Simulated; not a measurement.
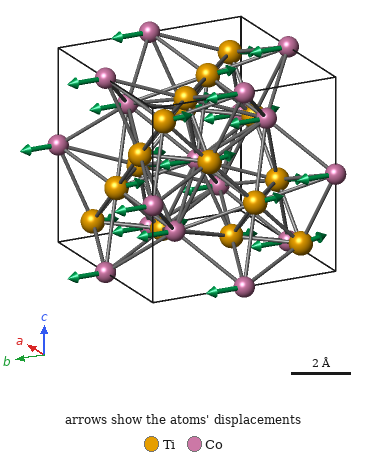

One vibrational mode of solid Ti2Co at the zone centre. Displacements are drawn as green arrows; their common scale and sign are arbitrary. Style: ball-and-stick. Shown: the conventional cell (4 times the calculation's cell), from a free direction. Lengths and directions refer to the drawn axes.

Method: DFT PBEsol, scalar-relativistic, plane waves, PAW. Settings: plane-wave cutoff 420 eV; k-point mesh 10 × 10 × 10; occupations gaussian; smearing width 0.2 eV; collinear spin.

The frequencies depend somewhat on the k-mesh and the smearing.

**What mode is this, and where does it lie in the spectrum?**

This is the T₁u mode (triply degenerate; one member of the set is drawn) at 139 cm⁻¹, optical level 4 of 6, counted from below (2 lower levels are imaginary, so the structure is unstable), infrared-active by symmetry. The kinetic energy is shared as Co 61 %, Ti 39 %. In this calculation the crystal has no gap, so free carriers would screen its infrared response.
